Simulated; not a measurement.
# What a change does: single-point calculation on WN$_{2}$

System: WN$_{2}$ (R-3m, 3 atoms in the cell).
Method of the first run: DFT PBEsol, scalar-relativistic, plane waves, PAW, no spin polarisation.

The structure derives from an entry of the Crystallography Open Database. Text and figures count atoms from 1; the logs count them from 0 in places.

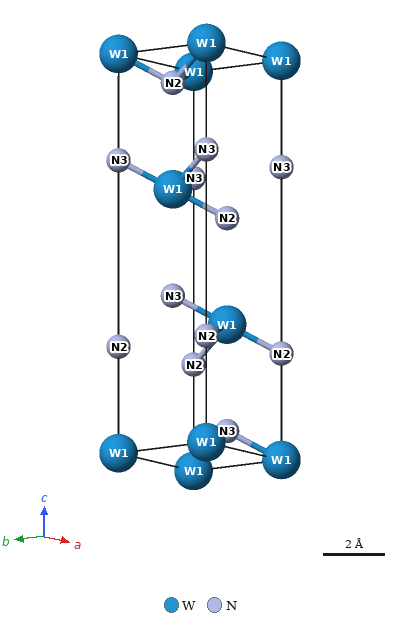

The structure (ball-and-stick view of the cell 3 times as large as that of the calculation, set on its symmetry axes, seen at an oblique angle; atoms are numbered from 1 in the order of the input). Near neighbours in the crystal (not all of them lie inside the picture): W has 6 N at 2.05 Å; N has 3 W at 2.05 Å.

**The input, the first run**
```yaml
crystal:
  lattice:
    - [1.5790312061, 0.9116540919, 4.6500882424]
    - [-1.5790312061, 0.9116540919, 4.6500882424]
    - [0.0, -1.8233081838, 4.6500882424]
  atoms:
    - { symbol: W, position: [0.0, 0.0, 0.0] }
    - { symbol: "N", position: [0.266605479, 0.266605479, 0.266605479] }
    - { symbol: "N", position: [0.733394521, 0.733394521, 0.733394521] }
basis:
  ecutwfc: 420
kpoints:
  mp_grid: { grid: [12, 12, 12] }
hamiltonian:
  xc: pbesol
scf:
  occupations: { method: gaussian, width: 0.03 }
output:
  forces: true
  stress: true
  eigenvalues: true
```

Launched with:
```bash
dft run input.yaml --threads 1 --pin off --max-ram 2560MiB --backend cpu --events-out ev --progress --plain --runs-dir out
```

Hardware: 1 thread of Arm Neoverse V1, 24 GiB of memory available, shared host.

**Output, shortened to warnings, some set-up lines, iterations and results (the first run)**
```
Basis set: ecut = 420 eV, 795 PW (Γ), FFT grids on a1−a3, a2−a3, a3, exchange–correlation on 48×48×72 points (8 copies of the dense FFT grid, shifted against one another)
Symmetry: 12 space group operations
k-points: 189 of 1728
Initial density: superposition of atomic densities (neutral atoms: chi_scale 0, normalization atom), corrected by the library's trained network
[...]
SCF iter   1: F=—  HF=-11013.051577 eV  |F-HF|=—  |Δ(HF+E_count)|=         —  Δρ=1.67e-2  dr2=8.47e-2  ethr=1.77e-3  ⟨swp⟩=6.1  Hψ=16629  notcnv=0
SCF iter   2: F=—  HF=-11013.038625 eV  |F-HF|=—  |Δ(HF+E_count)|=   1.30e-2  Δρ=1.15e-2  dr2=5.24e-2  ethr=3.53e-4  ⟨swp⟩=2.0  Hψ=6646  notcnv=0
SCF iter   3: F=—  HF=-11013.034301 eV  |F-HF|=—  |Δ(HF+E_count)|=   4.32e-3  Δρ=7.51e-3  dr2=3.14e-2  ethr=2.18e-4  ⟨swp⟩=2.0  Hψ=5220  notcnv=0
SCF iter   4: F=—  HF=-11013.029790 eV  |F-HF|=—  |Δ(HF+E_count)|=   4.51e-3  Δρ=2.48e-3  dr2=3.04e-3  ethr=1.31e-4  ⟨swp⟩=2.0  Hψ=4301  notcnv=0
SCF iter   5: F=—  HF=-11013.029480 eV  |F-HF|=—  |Δ(HF+E_count)|=   3.10e-4  Δρ=2.78e-4  dr2=1.59e-5  ethr=1.27e-5  ⟨swp⟩=2.1  Hψ=3692  notcnv=0
SCF iter   6: F=—  HF=-11013.029486 eV  |F-HF|=—  |Δ(HF+E_count)|=   6.05e-6  Δρ=1.06e-4  dr2=3.44e-6  ethr=6.63e-8  ⟨swp⟩=2.5  Hψ=4937  notcnv=0
SCF iter   7: F=—  HF=-11013.029486 eV  |F-HF|=—  |Δ(HF+E_count)|=   4.38e-7  Δρ=2.95e-5  dr2=4.15e-7  ethr=1.43e-8  ⟨swp⟩=2.1  Hψ=4303  notcnv=0
SCF iter   8: F=-11013.029486 eV  HF=-11013.029486 eV  |F-HF|=4.84e-8  |Δ(HF+E_count)|=   3.86e-8  Δρ=1.07e-5  dr2=5.52e-8  ethr=4.17e-10  ⟨swp⟩=5.1  Hψ=10893  notcnv=0
SCF 1 converged in 8 iterations: F = -11013.029486 eV  dr2 = 5.52e-8
SCF converged after 8 iterations
Free energy (F): -11013.029486 eV
Harris-Foulkes:  -11013.029486 eV  (|F-HF|=4.84e-8)
Internal energy: -11013.028978 eV  (E = F + TS)
E sigma→0 (E₀):  -11013.029232 eV
Entropy (-TS):   -0.000509 eV (-0.170 meV/atom)
Fermi energy:    10.108403 eV
--- Per-component energies (eV) ---
  E_band       = -243.233548
  E_kinetic    = 701.013804
  E_local      = -1804.575187  (includes V_loc(G=0)·N_el)
  E_nonlocal   = 92.328974
  E_hartree    = 658.191622
  E_xc         = -380.464817
  E_vxc        = -385.520584  (∫ρ·V_xc dr)
  E_paw        = -8678.860365  (= ΣΔE_a)
  E_vpaw       = -162.859515  (= ΣTr[D̂ρ^β])
  E_aug_tail   = 0.000107  (compensation charges beyond the density's cutoff)
  E_ewald      = -1600.941105
  E_core_change = 0.277990  (= ΣΔE_core)
  E_smearing   = -0.000509  (= −TS)
  E_closure    = 0.000000  (closes the sum)
  Σ components = -11013.029486   (vs F -11013.029486, Δ=0.00e0)
--- Forces (eV/Å), atoms counted from 1 ---
  atom   1  W     -0.00000000    -0.00000000     0.00000000
  atom   2  N     -0.00000000    -0.00000000    -0.40627292
  atom   3  N      0.00000000     0.00000000     0.40627292
  max |Σ_I F_I| component: 5.55e-17 eV/Å
--- Stress (GPa, compression-positive) ---
      -22.018533       0.000000      -0.000000
        0.000000     -22.018533       0.000000
       -0.000000       0.000000       3.144020
  P = ⅓ Tr σ = -13.6310 GPa (-136.310 kbar)
```

For the second run the input was changed thus:
```diff
-  ecutwfc: 420
+  ecutwfc: "250 eV"
+  dispersion: d3bjatm
+  algorithm: direct_min
```

What does this change do to the results?

The total energies belong to different models, so their difference says nothing on which is more stable or more accurate. The pressure goes from −13.63 to −16.97 GPa. The plane waves at Γ go from 795 to 365. On the same kind of shared host the second run took about 2.2 times as long.

**Output, shortened to warnings, some set-up lines, iterations and results (the second run)**
```
Warning: basis.ecutwfc = 250 eV is below the records' recommended 420 eV, and the density's cutoff is lower with it unless basis.ecutrho_ratio is high enough to keep the records' density cutoff: compare with a run at a higher cutoff
Basis set: ecut = 250 eV, 365 PW (Γ), FFT grids on a1−a3, a2−a3, a3, exchange–correlation on 36×36×54 points (8 copies of the dense FFT grid, shifted against one another)
Symmetry: 12 space group operations
k-points: 189 of 1728
Initial density: superposition of atomic densities (neutral atoms: chi_scale 0, normalization atom), corrected by the library's trained network
[...]
SCF iter   1: F=—  HF=-11011.276774 eV  |F-HF|=—  |Δ(HF+E_count)|=         —  Δρ=4.49e-2  dr2=5.14e-1  ethr=1.77e-3  ⟨swp⟩=5.7  Hψ=12131  notcnv=0
SCF iter   2: F=—  HF=-11011.213528 eV  |F-HF|=—  |Δ(HF+E_count)|=   6.32e-2  Δρ=2.27e-2  dr2=1.66e-1  ethr=1.77e-3  ⟨swp⟩=3.9  Hψ=8477  notcnv=0  defer=10
SCF iter   3: F=—  HF=-11011.163077 eV  |F-HF|=—  |Δ(HF+E_count)|=   5.05e-2  Δρ=4.71e-3  dr2=1.58e-2  ethr=5.86e-5  ⟨swp⟩=2.9  Hψ=12629  notcnv=0  defer=5
SCF iter   4: F=—  HF=-11011.160083 eV  |F-HF|=—  |Δ(HF+E_count)|=   2.99e-3  Δρ=6.64e-4  dr2=2.74e-4  ethr=5.86e-5  ⟨swp⟩=2.9  Hψ=6215  notcnv=0  defer=76
SCF iter   5: F=—  HF=-11011.159987 eV  |F-HF|=—  |Δ(HF+E_count)|=   9.63e-5  Δρ=3.02e-5  dr2=3.24e-7  ethr=1.07e-6  ⟨swp⟩=2.0  Hψ=5456  notcnv=0  defer=5
SCF iter   6: F=-11011.159987 eV  HF=-11011.159987 eV  |F-HF|=4.14e-9  |Δ(HF+E_count)|=   2.55e-7  Δρ=3.57e-6  dr2=5.98e-9  ethr=1.26e-9  ⟨swp⟩=3.9  Hψ=7203  notcnv=0  defer=2
SCF 1 converged in 6 iterations: F = -11011.159987 eV  dr2 = 5.98e-9
  Residual-converged pass: ⟨swp⟩=3.1  Hψ=6704  notcnv=0  max |occ|·‖R‖ = 6.6e-6 eV (tolerance 6.7e-6 eV)  dr2=6.49e-9  dr2_onsite=3.45e-10  max |Δocc| = 4.3e-9
SCF converged after 6 iterations
Stability not checked: this state was not tested for a lower state beside it, because a direct minimisation reached the state, and no test of it is asked (direct_minimisation; see scf.lower_state_search)
Free energy (F): -11011.159987 eV
Harris-Foulkes:  -11011.159987 eV  (|F-HF|=4.14e-9)
Internal energy: -11011.159561 eV  (E = F + TS)
E sigma→0 (E₀):  -11011.159774 eV
Entropy (-TS):   -0.000427 eV (-0.142 meV/atom)
Fermi energy:    10.151816 eV
--- Per-component energies (eV) ---
  E_band       = -244.202096
  E_kinetic    = 707.062594
  E_local      = -1797.449897  (includes V_loc(G=0)·N_el)
  E_nonlocal   = 83.167074
  E_hartree    = 655.175225
  E_xc         = -382.686564
  E_vxc        = -388.528263  (∫ρ·V_xc dr)
  E_paw        = -8675.173286  (= ΣΔE_a)
  E_vpaw       = -158.803284  (= ΣTr[D̂ρ^β])
  E_aug_tail   = 0.001623  (compensation charges beyond the density's cutoff)
  E_ewald      = -1600.941105
  E_disp       = -0.593215  (pairwise vdW)
  E_core_change = 0.277990  (= ΣΔE_core)
  E_smearing   = -0.000427  (= −TS)
  E_closure    = 0.000000  (closes the sum)
  Σ components = -11011.159987   (vs F -11011.159987, Δ=0.00e0)
--- Forces (eV/Å), atoms counted from 1 ---
  atom   1  W      0.00000000     0.00000000     0.00000000
  atom   2  N      0.00000000    -0.00000000    -0.40719796
  atom   3  N      0.00000000     0.00000000     0.40719796
  max |Σ_I F_I| component: 0.00e0 eV/Å
--- Stress (GPa, compression-positive) ---
      -25.873530       0.000000      -0.000000
        0.000000     -25.873530      -0.000000
       -0.000000       0.000000       0.823861
  P = ⅓ Tr σ = -16.9744 GPa (-169.744 kbar)
```

**The two runs side by side**

| quantity | the first run | the second run |
| --- | --- | --- |
| outcome | converged | converged |
| free energy per atom (eV) | −3671.0098 | −3670.3867 |
| gap on the mesh (eV) | 0.00 | 0.00 |
| pressure (GPa) | −13.63 | −16.97 |
| largest force (eV/Å) | 0.406 | 0.407 |
| SCF iterations | 8 | – |
| irreducible k-points | 189 | 189 |
| plane waves at Γ | 795 | 365 |
| wall time (shared host) | 6.2 s | 14 s |

For both runs: Spin–orbit coupling is left out, which matters for W. For the second run: These settings are looser than, or depart from, a standard set-up, so the numbers are not reference values for this system. Warnings: the cutoff is below the recommended one.
